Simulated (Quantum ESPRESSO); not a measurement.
Electronic-structure run of CdSe

The run: band-structure run of CdSe (2 atoms in the cell). Method and program: Kohn-Sham DFT of a periodic cell, r2SCAN, SG15 PBE 1.2, no spin polarisation (Quantum ESPRESSO 7.5).

The structure derives from a Materials Project entry.

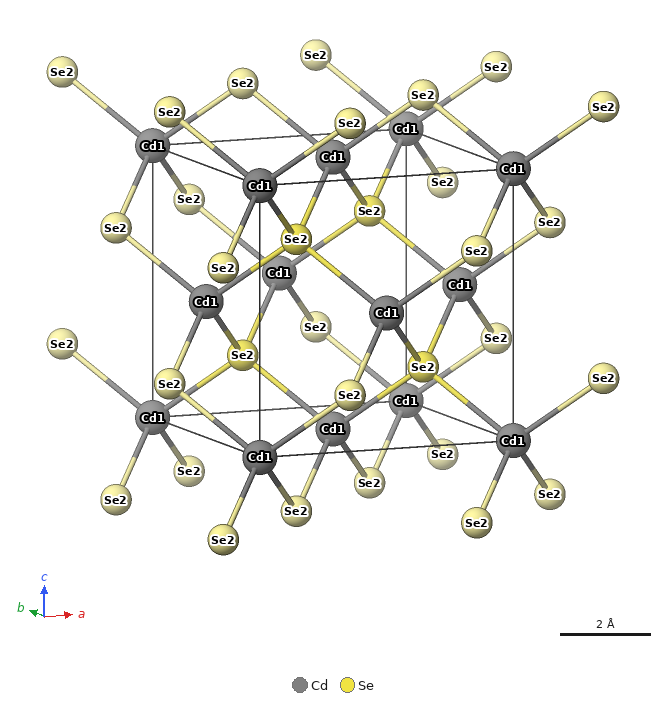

The input geometry (ball-and-stick view of the cell 4 times as large as that of the calculation, set on its symmetry axes, seen slightly off an axis; neighbours outside the cell are drawn fainter; atoms are numbered from 1 in the order of the input). Near neighbours in the crystal (not all of them lie inside the picture): Cd has 4 Se at 2.66 Å; Se has 4 Cd at 2.66 Å.

**Input file**
```
&CONTROL
  calculation = 'scf'
  prefix = 'pwscf'
  outdir = './tmp'
  pseudo_dir = './pseudo'
  tprnfor = .true.
  tstress = .true.
  disk_io = 'low'
/
&SYSTEM
  ibrav = 0
  nat = 2
  ntyp = 2
  ecutwfc = 70
  nbnd = 20
  input_dft = 'r2scan'
  occupations = 'smearing'
  smearing = 'fd'
  degauss = 0.00367493
  nosym = .true.
/
&ELECTRONS
  conv_thr = 1d-08
  electron_maxstep = 120
  mixing_beta = 0.5
/
ATOMIC_SPECIES
Cd   112.4140 Cd_ONCV_PBE-1.2.upf
Se    78.9710 Se_ONCV_PBE-1.2.upf
CELL_PARAMETERS angstrom
   0.0000000000    3.0702711986    3.0702711986
   3.0702711986    0.0000000000    3.0702711986
   3.0702711986    3.0702711986    0.0000000000
ATOMIC_POSITIONS crystal
Cd     0.0000000000    0.0000000000    0.0000000000
Se     0.2500000000    0.2500000000    0.2500000000
K_POINTS automatic
6 6 6 0 0 0
```

**File bands.in**
```
&CONTROL
  calculation = 'bands'
  prefix = 'pwscf'
  outdir = './tmp'
  pseudo_dir = './pseudo'
  disk_io = 'low'
  verbosity = 'high'
/
&SYSTEM
  ibrav = 0
  nat = 2
  ntyp = 2
  ecutwfc = 70
  nbnd = 20
  input_dft = 'r2scan'
  occupations = 'smearing'
  smearing = 'fd'
  degauss = 0.00367493
  nosym = .true.
/
&ELECTRONS
  conv_thr = 1d-08
  electron_maxstep = 120
  mixing_beta = 0.5
  diago_full_acc = .true.
  startingwfc = 'random'
/
ATOMIC_SPECIES
Cd   112.4140 Cd_ONCV_PBE-1.2.upf
Se    78.9710 Se_ONCV_PBE-1.2.upf
CELL_PARAMETERS angstrom
   0.0000000000    3.0702711986    3.0702711986
   3.0702711986    0.0000000000    3.0702711986
   3.0702711986    3.0702711986    0.0000000000
ATOMIC_POSITIONS crystal
Cd     0.0000000000    0.0000000000    0.0000000000
Se     0.2500000000    0.2500000000    0.2500000000
K_POINTS crystal
60
 0.0000000000  0.0000000000  0.0000000000 1
 0.0625000000  0.0000000000  0.0625000000 1
 0.1250000000  0.0000000000  0.1250000000 1
 0.1875000000  0.0000000000  0.1875000000 1
 0.2500000000  0.0000000000  0.2500000000 1
 0.3125000000  0.0000000000  0.3125000000 1
 0.3750000000  0.0000000000  0.3750000000 1
 0.4375000000  0.0000000000  0.4375000000 1
 0.5000000000  0.0000000000  0.5000000000 1
 0.5000000000  0.0625000000  0.5625000000 1
 0.5000000000  0.1250000000  0.6250000000 1
 0.5000000000  0.1875000000  0.6875000000 1
 0.5000000000  0.2500000000  0.7500000000 1
 0.4375000000  0.3125000000  0.7500000000 1
 0.3750000000  0.3750000000  0.7500000000 1
 0.3375000000  0.3375000000  0.6750000000 1
 0.3000000000  0.3000000000  0.6000000000 1
 0.2625000000  0.2625000000  0.5250000000 1
 0.2250000000  0.2250000000  0.4500000000 1
 0.1875000000  0.1875000000  0.3750000000 1
 0.1500000000  0.1500000000  0.3000000000 1
 0.1125000000  0.1125000000  0.2250000000 1
 0.0750000000  0.0750000000  0.1500000000 1
 0.0375000000  0.0375000000  0.0750000000 1
 0.0000000000  0.0000000000  0.0000000000 1
 0.0625000000  0.0625000000  0.0625000000 1
 0.1250000000  0.1250000000  0.1250000000 1
 0.1875000000  0.1875000000  0.1875000000 1
 0.2500000000  0.2500000000  0.2500000000 1
 0.3125000000  0.3125000000  0.3125000000 1
 0.3750000000  0.3750000000  0.3750000000 1
 0.4375000000  0.4375000000  0.4375000000 1
 0.5000000000  0.5000000000  0.5000000000 1
 0.5250000000  0.4500000000  0.5250000000 1
 0.5500000000  0.4000000000  0.5500000000 1
 0.5750000000  0.3500000000  0.5750000000 1
 0.6000000000  0.3000000000  0.6000000000 1
 0.6250000000  0.2500000000  0.6250000000 1
 0.5833333333  0.2500000000  0.6666666667 1
 0.5416666667  0.2500000000  0.7083333333 1
 0.5000000000  0.2500000000  0.7500000000 1
 0.5000000000  0.2857142857  0.7142857143 1
 0.5000000000  0.3214285714  0.6785714286 1
 0.5000000000  0.3571428571  0.6428571429 1
 0.5000000000  0.3928571429  0.6071428571 1
 0.5000000000  0.4285714286  0.5714285714 1
 0.5000000000  0.4642857143  0.5357142857 1
 0.5000000000  0.5000000000  0.5000000000 1
 0.4821428571  0.4821428571  0.5357142857 1
 0.4642857143  0.4642857143  0.5714285714 1
 0.4464285714  0.4464285714  0.6071428571 1
 0.4285714286  0.4285714286  0.6428571429 1
 0.4107142857  0.4107142857  0.6785714286 1
 0.3928571429  0.3928571429  0.7142857143 1
 0.3750000000  0.3750000000  0.7500000000 1
 0.6250000000  0.2500000000  0.6250000000 1
 0.5937500000  0.1875000000  0.5937500000 1
 0.5625000000  0.1250000000  0.5625000000 1
 0.5312500000  0.0625000000  0.5312500000 1
 0.5000000000  0.0000000000  0.5000000000 1
```

Launched with:
```bash
OMP_NUM_THREADS=1 pw.x -in pw.in > pw.out
OMP_NUM_THREADS=1 pw.x -in bands.in > bands.out
```

**Log**
```
This program is part of the open-source Quantum ESPRESSO suite
     for quantum simulation of materials; please cite
         "P. Giannozzi et al., J. Phys.:Condens. Matter 21 395502 (2009);
         "P. Giannozzi et al., J. Phys.:Condens. Matter 29 465901 (2017);
         "P. Giannozzi et al., J. Chem. Phys. 152 154105 (2020);
          URL
     in publications or presentations arising from this work. More details at

     IMPORTANT: XC functional enforced from input :
     Exchange-correlation= R2SCAN
                           (   0   0   0   0   0 497 498)
     Any further DFT definition will be discarded
     Please, verify this is what you really want

     G-vector sticks info
     --------------------
     sticks:   dense  smooth     PW     G-vecs:    dense   smooth      PW
     Sum        1285    1285    379                30923    30923    5029

     Using Slab Decomposition

     bravais-lattice index     =            0
     lattice parameter (alat)  =       8.2052  a.u.
     unit-cell volume          =     390.6221 (a.u.)^3
     number of atoms/cell      =            2
     number of atomic types    =            2
     number of electrons       =        26.00
     number of Kohn-Sham states=           20
     kinetic-energy cutoff     =      70.0000  Ry
     charge density cutoff     =     280.0000  Ry
     scf convergence threshold =      1.0E-08
     mixing beta               =       0.5000
     number of iterations used =            8  plain     mixing
     Exchange-correlation= R2SCAN
                           (   0   0   0   0   0 497 498)

     celldm(1)=   8.205227  celldm(2)=   0.000000  celldm(3)=   0.000000
     celldm(4)=   0.000000  celldm(5)=   0.000000  celldm(6)=   0.000000

     crystal axes: (cart. coord. in units of alat)
               a(1) = (   0.000000   0.707107   0.707107 )
               a(2) = (   0.707107   0.000000   0.707107 )
               a(3) = (   0.707107   0.707107   0.000000 )

     reciprocal axes: (cart. coord. in units 2 pi/alat)
               b(1) = ( -0.707107  0.707107  0.707107 )
               b(2) = (  0.707107 -0.707107  0.707107 )
               b(3) = (  0.707107  0.707107 -0.707107 )

     PseudoPot. # 1 for Cd read from file:
     Cd_ONCV_PBE-1.2.upf
     Pseudo is Norm-conserving, Zval = 20.0
     Generated using ONCVPSP code by D. R. Hamann
     Using radial grid of  602 points,  6 beta functions with:
                l(1) =   0
                l(2) =   0
                l(3) =   1
                l(4) =   1
                l(5) =   2
                l(6) =   2

     PseudoPot. # 2 for Se read from file:
     Se_ONCV_PBE-1.2.upf
     Pseudo is Norm-conserving, Zval =  6.0
     Generated using ONCVPSP code by D. R. Hamann
     Using radial grid of  602 points,  6 beta functions with:
                l(1) =   0
                l(2) =   0
                l(3) =   1
                l(4) =   1
                l(5) =   2
                l(6) =   2

     atomic species   valence    mass     pseudopotential
     Cd               20.00   112.41400     Cd( 1.00)
     Se                6.00    78.97100     Se( 1.00)

     No symmetry found

   Cartesian axes

     site n.     atom                  positions (alat units)
         1        Cd     tau(   1) = (   0.0000000   0.0000000   0.0000000  )
         2        Se     tau(   2) = (   0.3535534   0.3535534   0.3535534  )

     number of k points=   112  Fermi-Dirac smearing, width (Ry)=  0.0037

     Number of k-points >= 100: set verbosity='high' to print them.

     Dense  grid:    30923 G-vectors     FFT dimensions: (  45,  45,  45)

     WARNING: libxc functional with ID  497 depends
      on external parameters: check the user_guide of
      QE if you need to modify them or to check their
      default values.

     WARNING: libxc functional with ID  498 depends
      on external parameters: check the user_guide of
      QE if you need to modify them or to check their
      default values.

     Initial potential from superposition of free atoms

     starting charge      25.9476, renormalised to      26.0000
     Starting wfcs are random

     Self-consistent Calculation

     iteration #  1     ecut=    70.00 Ry     beta= 0.50
     Davidson diagonalization with overlap
     ethr =  1.00E-02,  avg # of iterations =  8.8

     total energy              =    -329.78543283 Ry
     estimated scf accuracy    <      16.92294361 Ry

     iteration #  2     ecut=    70.00 Ry     beta= 0.50
     Davidson diagonalization with overlap
     ethr =  1.00E-02,  avg # of iterations =  1.0

     total energy              =    -329.86565144 Ry
     estimated scf accuracy    <       3.43898804 Ry

     iteration #  3     ecut=    70.00 Ry     beta= 0.50
     Davidson diagonalization with overlap
     ethr =  1.00E-02,  avg # of iterations =  1.0

     total energy              =    -329.87417697 Ry
     estimated scf accuracy    <       0.09443651 Ry

     iteration #  4     ecut=    70.00 Ry     beta= 0.50
     Davidson diagonalization with overlap
     ethr =  3.63E-04,  avg # of iterations =  1.9

     total energy              =    -329.87495934 Ry
     estimated scf accuracy    <       0.00054419 Ry

     iteration #  5     ecut=    70.00 Ry     beta= 0.50
     Davidson diagonalization with overlap
     ethr =  2.09E-06,  avg # of iterations =  6.5

     total energy              =    -329.87502195 Ry
     estimated scf accuracy    <       0.00005718 Ry

     iteration #  6     ecut=    70.00 Ry     beta= 0.50
     Davidson diagonalization with overlap
     ethr =  2.20E-07,  avg # of iterations =  1.2

     total energy              =    -329.87502414 Ry
     estimated scf accuracy    <       0.00002086 Ry

     iteration #  7     ecut=    70.00 Ry     beta= 0.50
     Davidson diagonalization with overlap
     ethr =  8.02E-08,  avg # of iterations =  1.0

     total energy              =    -329.87502436 Ry
     estimated scf accuracy    <       0.00000249 Ry

     iteration #  8     ecut=    70.00 Ry     beta= 0.50
     Davidson diagonalization with overlap
     ethr =  9.59E-09,  avg # of iterations =  1.0

     total energy              =    -329.87502443 Ry
     estimated scf accuracy    <       0.00000001 Ry

     iteration #  9     ecut=    70.00 Ry     beta= 0.50
     Davidson diagonalization with overlap
     ethr =  5.55E-11,  avg # of iterations =  2.0

     End of self-consistent calculation

     Number of k-points >= 100: set verbosity='high' to print the bands.

     the Fermi energy is     6.9886 ev

!    total energy              =    -329.87502443 Ry
     estimated scf accuracy    <          8.9E-09 Ry
     smearing contrib. (-TS)   =      -0.00000027 Ry
     internal energy E=F+TS    =    -329.87502416 Ry

     The total energy is F=E-TS. E is the sum of the following terms:
     one-electron contribution =    -222.08180938 Ry
     hartree contribution      =     112.99496876 Ry
     xc contribution           =     -31.93303112 Ry
     ewald contribution        =    -188.85515242 Ry

     convergence has been achieved in   9 iterations

     Forces acting on atoms (cartesian axes, Ry/au):

     atom    1 type  1   force =     0.00000005   -0.00000000    0.00000006
     atom    2 type  2   force =    -0.00000005    0.00000000   -0.00000006

     Total force =     0.000000     Total SCF correction =     0.000002
     SCF correction compared to forces is large: reduce conv_thr to get better values

     Computing stress (Cartesian axis) and pressure

          total   stress  (Ry/bohr**3)                   (kbar)     P=       -0.56
  -0.00000381   0.00000000   0.00000000           -0.56        0.00        0.00
   0.00000000  -0.00000381   0.00000000            0.00       -0.56        0.00
   0.00000000   0.00000000  -0.00000381            0.00        0.00       -0.56

=------------------------------------------------------------------------------=
   JOB DONE.
=------------------------------------------------------------------------------=
```

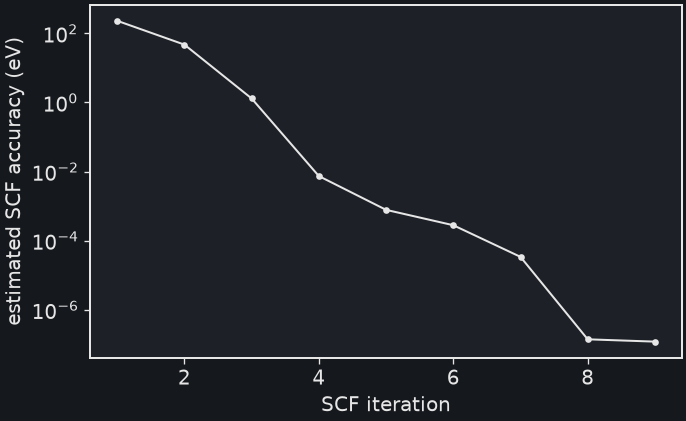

Convergence of the self-consistent field: estimated SCF accuracy against the iteration. The field takes 9 iterations in all.

**Summary**

```tsv
quantity	value
outcome	converged
space group (tolerance 0.01 Å)	F-43m (216)
electrons treated	26
free energy	−4488.1784 eV
Fermi energy of the self-consistent step	6.989 eV
gap on the k-point mesh	0.84 eV
gap on the band path	0.84 eV
pressure	−0.06 GPa
largest force (length of the vector)	under 0.001 eV/Å
hardware	1 thread of Intel Xeon @ 2.70GHz, 189 GiB of memory available, shared host
wall time	11 min
peak memory	0.21 GiB
```

Further notes kept with the run: potentials made for another functional. Notes on the run: SCF correction compared to forces is large. Points of doubt noted for this run: potentials made for another functional.
